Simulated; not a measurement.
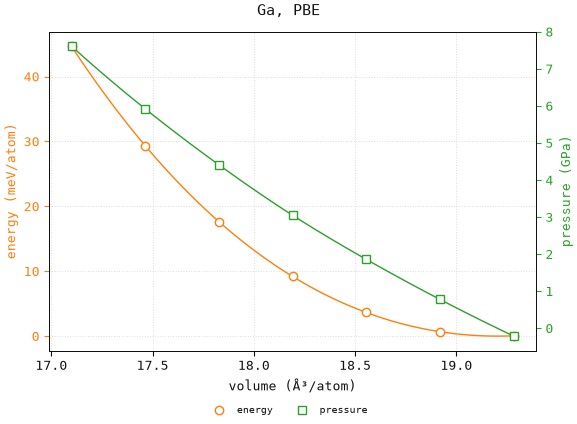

The plot gives the computed energy and pressure against volume for Ga, space group P2_1/m (No. 11).

Cell as given: a = 2.778 Å, b = 3.282 Å, c = 4.210 Å, α = 90.00°, β = 108.61°, γ = 90.00°; 2 atoms.

How it was computed, with an electronic-structure code: plane-wave DFT, no spin polarisation; energies at scaled volumes of the given cell, shape and fractions fixed, counted from the fit's minimum, third-order Birch-Murnaghan fit. Level: PBE.

k mesh 10×8×7; occupations Fermi–Dirac; smearing width 0.05 eV; potentials built-in PAW; wave cutoff 420 eV; density cutoff 1680 eV.

What equilibrium volume and bulk modulus follow from the curve?

Answer. A third-order Birch–Murnaghan fit gives V0 = 19.21 Å³/atom, B0 = 49.4 GPa and B′ = 4.8.

Read off the course of the pressure.

Answer. It falls from 7.61 GPa at volume 17.10 Å³/atom to −0.21 GPa at 19.28 Å³/atom, and changes sign near 19.21 Å³/atom.

Keep in mind: the fit and the printed pressures may not fully agree, or the minimum may lie near the end of the range; the atomic fractions, and in a volume scan the shape, are frozen while scaling, which makes layered, chain and framework solids too stiff.

Cost: the PBE equation of state behind this (2 atoms in its input) needed 18 s (wall time) on 2 threads of Arm Neoverse V2. The host was shared with other jobs. The program was a development build.
